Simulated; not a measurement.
## Geometry relaxation, with input and output: TiO₂ (part 3 of 3)

The same run, continued: TiO₂ (C2/c, 12 atoms in the cell); DFT, PBE, plane waves, PAW, no spin polarisation; cutoff 420 eV, 6×6×6 k-mesh, Gaussian smearing of 0.02 eV. The structure derives from a Materials Project entry. Some settings of this run were made unusual or wrong on purpose.

Geometry of the input (Å; fractional positions):
```
4.3283  0.0000  -0.0546
0.0000  4.2980  0.0000
-2.2119  0.0000  3.9960
Ti 0.5000  0.3773  0.2500
Ti 0.5000  0.6227  0.7500
Ti -0.0000  0.8773  0.2500
Ti 0.0000  0.1227  0.7500
O  0.2037  0.8720  0.6594
O  0.7963  0.1280  0.3406
O  0.7963  0.8720  0.8406
O  0.2037  0.1280  0.1594
O  0.7037  0.3720  0.6594
O  0.2963  0.6280  0.3406
O  0.2963  0.3720  0.8406
O  0.7037  0.6280  0.1594
```

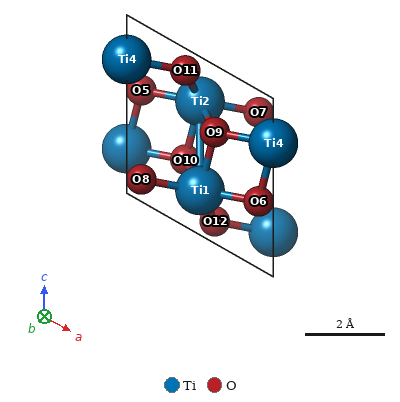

**Figure 1.** The geometry at step 10 of the log (ball-and-stick view of the cell of the calculation, along the b axis; atoms are numbered from 1 in the order of the input).

Trajectory as extended XYZ, continued
```
12
Lattice="4.3283 0.0000 -0.0546 0.0000 4.2980 0.0000 -2.2119 0.0000 3.9960" Properties=species:S:1:pos:R:3:forces:R:3 step=4 energy=-14498.82096
Ti    1.6112    1.6542    0.9717    0.0000  -1.7660   0.0000
Ti    0.5052    2.6439    2.9697    0.0000   1.7660   0.0000
Ti   -0.5530    3.8032    0.9990    0.0000  -1.7660   0.0000
Ti   -1.6589    0.4948    2.9970    0.0000   1.7660   0.0000
O    -0.5931    3.7239    2.7263    0.6665  -1.2333   0.0043
O     2.7095    0.5741    1.2151   -0.6665   1.2333  -0.0043
O     1.6036    3.7239    3.2131   -0.6665  -1.2333  -0.0043
O     0.5129    0.5741    0.7283    0.6665   1.2333   0.0043
O     1.5711    1.5749    2.6990    0.6665  -1.2333   0.0043
O     0.5453    2.7232    1.2424   -0.6665   1.2333  -0.0043
O    -0.5606    1.5749    3.2405   -0.6665  -1.2333  -0.0043
O     2.6770    2.7232    0.7010    0.6665   1.2333   0.0043
12
Lattice="4.3283 0.0000 -0.0546 0.0000 4.2980 0.0000 -2.2119 0.0000 3.9960" Properties=species:S:1:pos:R:3:forces:R:3 step=5 energy=-14498.91665
Ti    1.6112    1.6672    0.9717    0.0000  -2.4079   0.0000
Ti    0.5052    2.6309    2.9697    0.0000   2.4079   0.0000
Ti   -0.5530    3.8162    0.9990    0.0000  -2.4079   0.0000
Ti   -1.6589    0.4819    2.9970    0.0000   2.4079   0.0000
O    -0.6041    3.7009    2.7175    0.3523  -1.5773   0.2660
O     2.7205    0.5972    1.2239   -0.3523   1.5773  -0.2660
O     1.6146    3.7009    3.2219   -0.3523  -1.5773  -0.2660
O     0.5018    0.5972    0.7195    0.3523   1.5773   0.2660
O     1.5600    1.5519    2.6902    0.3523  -1.5773   0.2660
O     0.5564    2.7462    1.2512   -0.3523   1.5773  -0.2660
O    -0.5496    1.5519    3.2492   -0.3523  -1.5773  -0.2660
O     2.6660    2.7462    0.6922    0.3523   1.5773   0.2660
12
Lattice="4.3283 0.0000 -0.0546 0.0000 4.2980 0.0000 -2.2119 0.0000 3.9960" Properties=species:S:1:pos:R:3:forces:R:3 step=6 energy=-14501.59876
Ti    1.6112    1.6648    0.9717    0.0000  -2.8155   0.0000
Ti    0.5052    2.6332    2.9697    0.0000   2.8155   0.0000
Ti   -0.5530    3.8139    0.9990    0.0000  -2.8155   0.0000
Ti   -1.6589    0.4842    2.9970    0.0000   2.8155   0.0000
O    -0.6891    3.5770    2.7277   -2.5746  -1.7739  -1.1668
O     2.8055    0.7210    1.2137    2.5746   1.7739   1.1668
O     1.6995    3.5770    3.2118    2.5746  -1.7739   1.1668
O     0.4169    0.7210    0.7297   -2.5746   1.7739  -1.1668
O     1.4751    1.4280    2.7004   -2.5746  -1.7739  -1.1668
O     0.6413    2.8701    1.2410    2.5746   1.7739   1.1668
O    -0.4646    1.4280    3.2391    2.5746  -1.7739   1.1668
O     2.5810    2.8701    0.7023   -2.5746   1.7739  -1.1668
12
Lattice="4.3283 0.0000 -0.0546 0.0000 4.2980 0.0000 -2.2119 0.0000 3.9960" Properties=species:S:1:pos:R:3:forces:R:3 step=7 energy=-14506.92669
Ti    1.6112    1.6141    0.9717    0.0000  -0.3437   0.0000
Ti    0.5052    2.6839    2.9697    0.0000   0.3437   0.0000
Ti   -0.5530    3.7632    0.9990    0.0000  -0.3437   0.0000
Ti   -1.6589    0.5349    2.9970    0.0000   0.3437   0.0000
O    -0.8247    3.4381    2.7054   -1.8613  -1.2329  -2.5465
O     2.9411    0.8599    1.2360    1.8613   1.2329   2.5465
O     1.8351    3.4381    3.2340    1.8613  -1.2329   2.5465
O     0.2813    0.8599    0.7074   -1.8613   1.2329  -2.5465
O     1.3395    1.2891    2.6781   -1.8613  -1.2329  -2.5465
O     0.7769    3.0089    1.2633    1.8613   1.2329   2.5465
O    -0.3290    1.2891    3.2613    1.8613  -1.2329   2.5465
O     2.4454    3.0089    0.6801   -1.8613   1.2329  -2.5465
12
Lattice="4.3283 0.0000 -0.0546 0.0000 4.2980 0.0000 -2.2119 0.0000 3.9960" Properties=species:S:1:pos:R:3:forces:R:3 step=8 energy=-14511.95241
Ti    1.6112    1.7032    0.9717    0.0000  -0.8926   0.0000
Ti    0.5052    2.5948    2.9697    0.0000   0.8926   0.0000
Ti   -0.5530    3.8523    0.9990    0.0000  -0.8926   0.0000
Ti   -1.6589    0.4458    2.9970    0.0000   0.8926   0.0000
O    -0.8967    3.2913    2.5904   -0.5829  -2.6166  -2.4679
O     3.0132    1.0068    1.3510    0.5829   2.6166   2.4679
O     1.9072    3.2913    3.3491    0.5829  -2.6166   2.4679
O     0.2092    1.0068    0.5924   -0.5829   2.6166  -2.4679
O     1.2674    1.1422    2.5631   -0.5829  -2.6166  -2.4679
O     0.8490    3.1558    1.3784    0.5829   2.6166   2.4679
O    -0.2569    1.1422    3.3764    0.5829  -2.6166   2.4679
O     2.3733    3.1558    0.5650   -0.5829   2.6166  -2.4679
12
Lattice="4.3283 0.0000 -0.0546 0.0000 4.2980 0.0000 -2.2119 0.0000 3.9960" Properties=species:S:1:pos:R:3:forces:R:3 step=9 energy=-14514.18803
Ti    1.6112    1.7505    0.9717    0.0000  -1.0007   0.0000
Ti    0.5052    2.5476    2.9697    0.0000   1.0007   0.0000
Ti   -0.5530    3.8995    0.9990    0.0000  -1.0007   0.0000
Ti   -1.6589    0.3985    2.9970    0.0000   1.0007   0.0000
O    -0.9166    3.2321    2.5369   -0.7456  -2.8316  -2.2388
O     3.0330    1.0660    1.4045    0.7456   2.8316   2.2388
O     1.9271    3.2321    3.4025    0.7456  -2.8316   2.2388
O     0.1893    1.0660    0.5389   -0.7456   2.8316  -2.2388
O     1.2475    1.0831    2.5096   -0.7456  -2.8316  -2.2388
O     0.8689    3.2150    1.4318    0.7456   2.8316   2.2388
O    -0.2371    1.0831    3.4298    0.7456  -2.8316   2.2388
O     2.3535    3.2150    0.5116   -0.7456   2.8316  -2.2388
12
Lattice="4.3283 0.0000 -0.0546 0.0000 4.2980 0.0000 -2.2119 0.0000 3.9960" Properties=species:S:1:pos:R:3:forces:R:3 step=10 energy=-14516.58064
Ti    1.6112    1.8058    0.9717    0.0000  -1.5841   0.0000
Ti    0.5052    2.4922    2.9697    0.0000   1.5841   0.0000
Ti   -0.5530    3.9549    0.9990    0.0000  -1.5841   0.0000
Ti   -1.6589    0.3432    2.9970    0.0000   1.5841   0.0000
O    -0.9456    3.1555    2.4881   -0.1427  -2.3025  -2.6633
O     3.0620    1.1425    1.4533    0.1427   2.3025   2.6633
O     1.9561    3.1555    3.4513    0.1427  -2.3025   2.6633
O     0.1603    1.1425    0.4901   -0.1427   2.3025  -2.6633
O     1.2185    1.0065    2.4608   -0.1427  -2.3025  -2.6633
O     0.8979    3.2915    1.4806    0.1427   2.3025   2.6633
O    -0.2080    1.0065    3.4786    0.1427  -2.3025   2.6633
O     2.3245    3.2915    0.4628   -0.1427   2.3025  -2.6633
12
Lattice="4.3283 0.0000 -0.0546 0.0000 4.2980 0.0000 -2.2119 0.0000 3.9960" Properties=species:S:1:pos:R:3:forces:R:3 step=11 energy=-14519.54235
Ti    1.6112    1.8825    0.9717    0.0000   1.4731   0.0000
Ti    0.5052    2.4155    2.9697    0.0000  -1.4731   0.0000
Ti   -0.5530    4.0316    0.9990    0.0000   1.4731   0.0000
Ti   -1.6589    0.2665    2.9970    0.0000  -1.4731   0.0000
O    -0.9715    3.0543    2.3229   -2.3448  -0.3857   0.2598
O     3.0879    1.2438    1.6186    2.3448   0.3857  -0.2598
O     1.9820    3.0543    3.6166    2.3448  -0.3857  -0.2598
O     0.1344    1.2438    0.3248   -2.3448   0.3857   0.2598
O     1.1926    0.9052    2.2955   -2.3448  -0.3857   0.2598
O     0.9238    3.3928    1.6459    2.3448   0.3857  -0.2598
O    -0.1822    0.9052    3.6439    2.3448  -0.3857  -0.2598
O     2.2986    3.3928    0.2975   -2.3448   0.3857   0.2598
12
Lattice="4.3283 0.0000 -0.0546 0.0000 4.2980 0.0000 -2.2119 0.0000 3.9960" Properties=species:S:1:pos:R:3:forces:R:3 step=12 energy=-14520.09477
Ti    1.6112    1.9281    0.9717    0.0000  -0.3576   0.0000
Ti    0.5052    2.3700    2.9697    0.0000   0.3576   0.0000
Ti   -0.5530    4.0771    0.9990    0.0000  -0.3576   0.0000
Ti   -1.6589    0.2210    2.9970    0.0000   0.3576   0.0000
O    -1.0437    3.0317    2.2440    0.4030  -0.4004   0.1029
O     3.1601    1.2664    1.6974   -0.4030   0.4004  -0.1029
O     2.0541    3.0317    3.6955   -0.4030  -0.4004  -0.1029
O     0.0623    1.2664    0.2460    0.4030   0.4004   0.1029
O     1.1205    0.8827    2.2167    0.4030  -0.4004   0.1029
O     0.9959    3.4154    1.7247   -0.4030   0.4004  -0.1029
O    -0.1100    0.8827    3.7228   -0.4030  -0.4004  -0.1029
O     2.2264    3.4154    0.2186    0.4030   0.4004   0.1029
12
Lattice="4.3283 0.0000 -0.0546 0.0000 4.2980 0.0000 -2.2119 0.0000 3.9960" Properties=species:S:1:pos:R:3:forces:R:3 step=13 energy=-14520.13614
Ti    1.6112    1.9124    0.9717    0.0000   0.0363   0.0000
Ti    0.5052    2.3856    2.9697    0.0000  -0.0363   0.0000
Ti   -0.5530    4.0614    0.9990    0.0000   0.0363   0.0000
Ti   -1.6589    0.2366    2.9970    0.0000  -0.0363   0.0000
O    -1.0282    3.0288    2.2695   -0.0103   0.0910  -0.0824
O     3.1446    1.2692    1.6719    0.0103  -0.0910   0.0824
O     2.0387    3.0288    3.6699    0.0103   0.0910   0.0824
O     0.0777    1.2692    0.2715   -0.0103  -0.0910  -0.0824
O     1.1360    0.8798    2.2422   -0.0103   0.0910  -0.0824
O     0.9805    3.4182    1.6992    0.0103  -0.0910   0.0824
O    -0.1255    0.8798    3.6972    0.0103   0.0910   0.0824
O     2.2419    3.4182    0.2442   -0.0103  -0.0910  -0.0824
12
Lattice="4.3283 0.0000 -0.0546 0.0000 4.2980 0.0000 -2.2119 0.0000 3.9960" Properties=species:S:1:pos:R:3:forces:R:3 step=14 energy=-14520.13855
Ti    1.6112    1.9161    0.9717    0.0000   0.0040   0.0000
Ti    0.5052    2.3820    2.9697    0.0000  -0.0040   0.0000
Ti   -0.5530    4.0651    0.9990    0.0000   0.0040   0.0000
Ti   -1.6589    0.2330    2.9970    0.0000  -0.0040   0.0000
O    -1.0299    3.0293    2.2641    0.0137  -0.0036  -0.0084
O     3.1463    1.2687    1.6773   -0.0137   0.0036   0.0084
O     2.0403    3.0293    3.6754   -0.0137  -0.0036   0.0084
O     0.0761    1.2687    0.2661    0.0137   0.0036  -0.0084
O     1.1343    0.8803    2.2368    0.0137  -0.0036  -0.0084
O     0.9821    3.4177    1.7046   -0.0137   0.0036   0.0084
O    -0.1238    0.8803    3.7027   -0.0137  -0.0036   0.0084
O     2.2402    3.4177    0.2387    0.0137   0.0036  -0.0084
12
Lattice="4.3283 0.0000 -0.0546 0.0000 4.2980 0.0000 -2.2119 0.0000 3.9960" Properties=species:S:1:pos:R:3:forces:R:3 step=15 energy=-14520.13861
Ti    1.6112    1.9170    0.9717    0.0000  -0.0017   0.0000
Ti    0.5052    2.3810    2.9697    0.0000   0.0017   0.0000
Ti   -0.5530    4.0661    0.9990    0.0000  -0.0017   0.0000
Ti   -1.6589    0.2320    2.9970    0.0000   0.0017   0.0000
O    -1.0295    3.0291    2.2635    0.0029  -0.0012  -0.0018
O     3.1459    1.2689    1.6779   -0.0029   0.0012   0.0018
O     2.0399    3.0291    3.6759   -0.0029  -0.0012   0.0018
O     0.0765    1.2689    0.2655    0.0029   0.0012  -0.0018
O     1.1347    0.8801    2.2362    0.0029  -0.0012  -0.0018
O     0.9817    3.4179    1.7052   -0.0029   0.0012   0.0018
O    -0.1242    0.8801    3.7032   -0.0029  -0.0012   0.0018
O     2.2406    3.4179    0.2382    0.0029   0.0012  -0.0018
```

What the run reported

| quantity | value |
| --- | --- |
| outcome | converged |
| space group (tolerance 0.01 Å) | C2/c (15) |
| electrons treated | 96 |
| free energy | −14520.1386 eV |
| Fermi energy | 21.202 eV |
| gap on the k-point mesh | 0.28 eV |
| pressure | 276.94 GPa |
| final volume | 73.82 Å³ |
| largest force (length of the vector) at the end | 0.004 eV/Å |
| final cell | a = 4.329 Å, b = 4.298 Å, c = 4.567 Å, α = 90.00°, β = 119.69°, γ = 90.00° |
| wall time | 4 min |
| peak memory | 0.58 GiB |

What went wrong

The input was spoiled on purpose: a lattice far too small (`crystal.lattice`). The atoms are squeezed together and the pressure is enormous. The run converged all the same; its numbers are those of the faulty input and shouldn't be used. The program warns: the SCF threshold is looser than advised for the printed stress.

Hardware: one thread of AMD EPYC 7R43 (Zen 3). The host was shared with other jobs. The program was a development build.
